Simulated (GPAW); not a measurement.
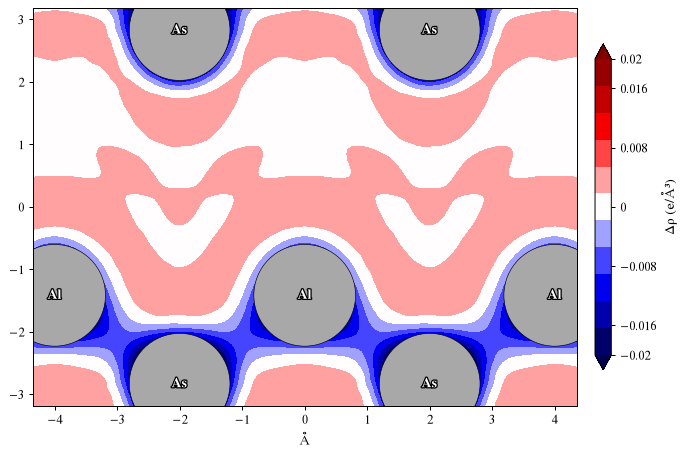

AlAs. Difference of the valence pseudo-densities of two functionals at the same geometry, on the (11̄0) plane of the calculation cell: RPBE less BLYP.

Both computed with GPAW (plane waves, PAW), on the same k-point mesh. Grey discs cover the atomic cores.

```
As Al
1.0
     0.00000    2.83040    2.83040
     2.83040    0.00000    2.83040
     2.83040    2.83040    0.00000
As Al
1 1
Cartesian
  4.2456 4.2456 4.2456
  0.0000 0.0000 0.0000
```

> What does the difference map show?

Against BLYP, RPBE gives less density around As (−0.005 e/Å³ on average at 1.0 Å from the nucleus) and a change of −0.008 e/Å³ at the midpoint of Al–As.

Time and hardware: of two timed runs behind this (inputs of 2 atoms), the shorter needed 20 s of wall time and the longer 28 s, on one thread of Arm Neoverse V2. The hosts were shared with other jobs.
